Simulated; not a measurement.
System: TiRh₃, space group Pm-3m (No. 221).

Starting cell:
```xyz
4
Lattice="3.8220 0.0000 0.0000 0.0000 3.8220 0.0000 0.0000 0.0000 3.8220" Properties=species:S:1:pos:R:3 pbc="T T T"
Rh    1.9110    1.9110    0.0000
Rh    1.9110    0.0000    1.9110
Rh    0.0000    1.9110    1.9110
Ti    0.0000    0.0000    0.0000
```

How it was computed, with an electronic-structure code: plane-wave DFT, no spin polarisation; energies at scaled volumes of the given cell, shape and fractions fixed, counted from the fit's minimum, third-order Birch-Murnaghan fit. Level: LDA.

k mesh 7×7×7; occupations Fermi–Dirac; smearing width 0.05 eV; potentials built-in PAW; wave cutoff 420 eV; density cutoff 1680 eV.

What does the calculation give for the energy and pressure against volume? The volume takes the values 13.12, 13.40, 13.68, 13.96, 14.24, 14.52, 14.80 Å³/atom.

A third-order Birch–Murnaghan fit gives V0 = 13.41 Å³/atom, B0 = 278 GPa and B′ = 4.8. The energy is 6 meV/atom at volume 13.12 Å³/atom and 103 meV/atom at 14.80 Å³/atom; the lowest computed point is at volume 13.40 Å³/atom (0 meV/atom), in a single well. The pressure falls from 6.31 GPa at volume 13.12 Å³/atom to −21.65 GPa at 14.80 Å³/atom, and changes sign near 13.41 Å³/atom.

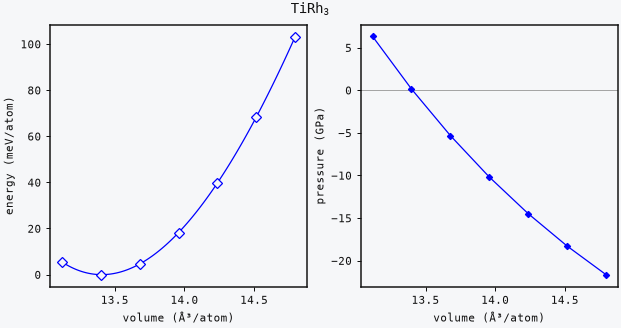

Time and hardware: the LDA equation of state behind this (4 atoms in its input) took 4.9 s of wall time on 2 threads of Intel Xeon 6975P-C (Granite Rapids). The host was shared with other jobs. The program was a development build.
